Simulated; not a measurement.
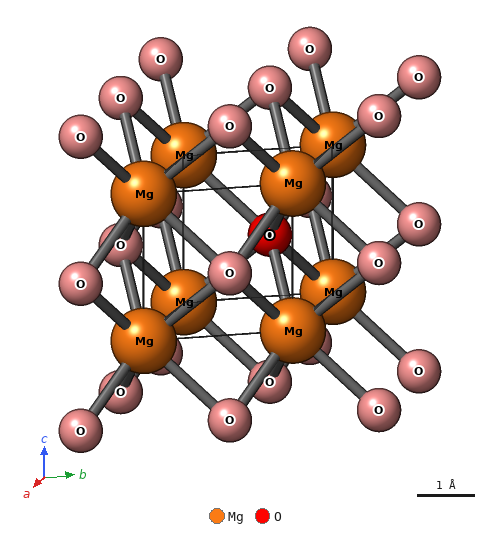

This ball-and-stick model is shown slightly off an axis. The edges of the simulation cell are marked. The bonded neighbours beyond the faces are included, in fainter colours.

Here is the input:
```yaml
crystal:
  lattice:
    - [2.7176693356, 0.0, 0.0]
    - [-1.3588346678, 2.3535706838, 0.0]
    - [0.0, 0.0, 2.67968]
  atoms:
    - { symbol: Mg, position: [0.0, 0.0, 0.0] }
    - { symbol: O, position: [0.3333333333, 0.6666666667, 0.5] }
basis:
  ecutwfc: 500
kpoints:
  mp_grid: { grid: [9, 9, 8] }
hamiltonian:
  xc: r2scan
scf:
  occupations: { method: gaussian, width: 0.05 }
output:
  forces: true
  stress: true
  eigenvalues: true
```
Run as:
```sh
dft run input.yaml --threads 1 --pin off --max-ram 1228MiB --backend cpu --events-out ev --progress --plain --runs-dir out
```

Theory: DFT r2SCAN, scalar-relativistic, plane waves, PAW. Numerical settings: a 500 eV plane-wave basis, k-points on a 9×9×8 grid, Gaussian smearing of 0.05 eV, no spin polarisation.

### Classify it as metallic or gapped, with the value.

An insulator at this level, with a gap of 4.53 eV on the k-mesh (the true edges may lie between mesh points, so the gap can be somewhat smaller).

### Under what pressure is the structure?

The computed pressure is 21.6 GPa (compressed: it would expand). The stress isn't hydrostatic: its largest component is 37.7 GPa in size.

The initial geometry was a structure listed in the Materials Project. The cell was then strained or its atoms displaced on purpose. A calculation with the program used it as input.

At this level of theory the cell isn't at rest (compressed, at 22 GPa), so its distances can differ from those at equilibrium, the more so the softer the solid.

The r2SCAN single point behind this (2 atoms in its input) took 3.4 s of wall time on one thread (processor not recorded). The program was a development build.
